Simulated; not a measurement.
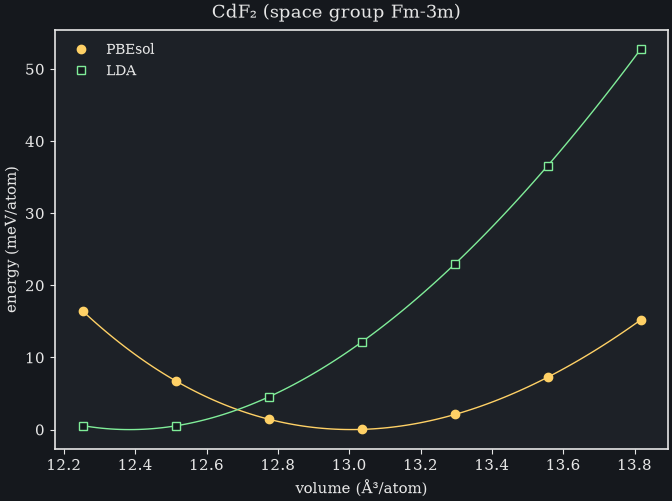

The plot gives the computed energy against volume, with one curve for each functional, for CdF₂ (space group Fm-3m).

Method: plane-wave DFT, no spin polarisation; energies at scaled volumes of the given cell, shape and fractions fixed, counted from the fit's minimum, third-order Birch-Murnaghan fit. All runs: no spin polarisation.

```
       setting        value
        k mesh        9×9×9
   occupations  Fermi–Dirac
smearing width      0.05 eV
    potentials   built-in PAW
   wave cutoff       420 eV
density cutoff      1680 eV
```

Tabulate the plotted points.

PBEsol:
| volume (Å³/atom) | energy (meV/atom) |
| --- | --- |
| 12.25 | 16.44 |
| 12.51 | 6.76 |
| 12.77 | 1.44 |
| 13.03 | 0.02 |
| 13.30 | 2.09 |
| 13.56 | 7.24 |
| 13.82 | 15.19 |

LDA:
| volume (Å³/atom) | energy (meV/atom) |
| --- | --- |
| 12.25 | 0.55 |
| 12.51 | 0.52 |
| 12.77 | 4.52 |
| 13.03 | 12.12 |
| 13.30 | 22.93 |
| 13.56 | 36.54 |
| 13.82 | 52.71 |

Time and hardware: 16 timed runs behind this (inputs of 3 atoms) took 0.38 to 3.2 s of wall time each (median 0.47 s), on 2 threads of AMD EPYC 9R45 (Zen 5). The hosts were shared, and the program was a development build.
